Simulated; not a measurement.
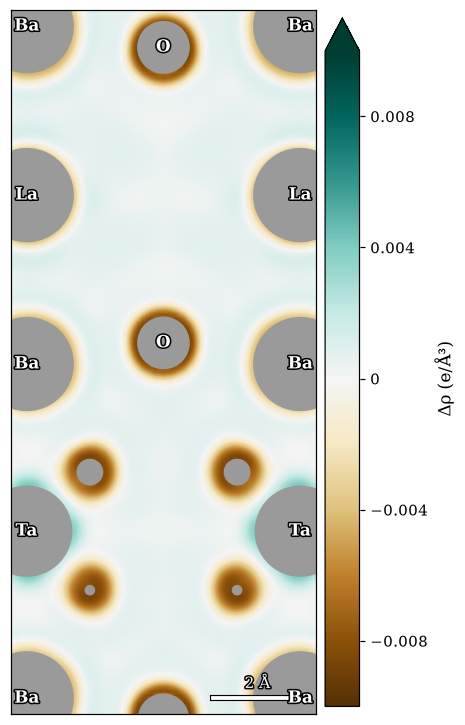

Ba₂LaTaO₆: difference of two self-consistent densities at the same geometry, ρ(LDA) − ρ(PBEsol), on the (101) plane of the conventional cell. Grey discs cover the cores, where the PAW densities can't be compared. Cores are masked to 1.0 Å (Ba), 1.0 Å (La), 1.0 Å (Ta) and 0.6 Å (O).

Space group C2/m. Spin-orbit coupling, left out here, splits and shifts the levels of such heavy elements, by tenths of an eV up to several eV. The cell comes from a database of computed structures, not from a measurement.

Both runs: unnamed code, scalar-relativistic, plane waves and PAW, same cutoff, k-points and PAW files (made with PBE).

How does the change of level move the electrons?

Answer. Against PBEsol, and outside the masked cores, the largest gain lies at the edge of the masked core of Ta, and the largest loss lies at the edge of the masked core of O.
Bader charges are Ba +1.53, La +2.01, Ta +2.85 and O −1.32 e with PBEsol and Ba +1.52, La +2.01, Ta +2.83 and O −1.31 e with LDA.
At this volume the pressure is −2 GPa with PBEsol and −6 GPa with LDA.
The gap on the mesh is 3.61 eV with PBEsol and 3.56 eV with LDA.

Cost: of two timed runs behind this (inputs of 10 atoms), the shorter took 2.3 min of wall time and the longer 2.5 min, on 2 threads of AMD EPYC (Zen 3). Launch command: `dft run input.yaml --threads 2 --pin off --max-ram 4096MiB --backend cpu --events-out ev --progress --plain --runs-dir out`. The hosts were shared with other jobs. The program was a development build.
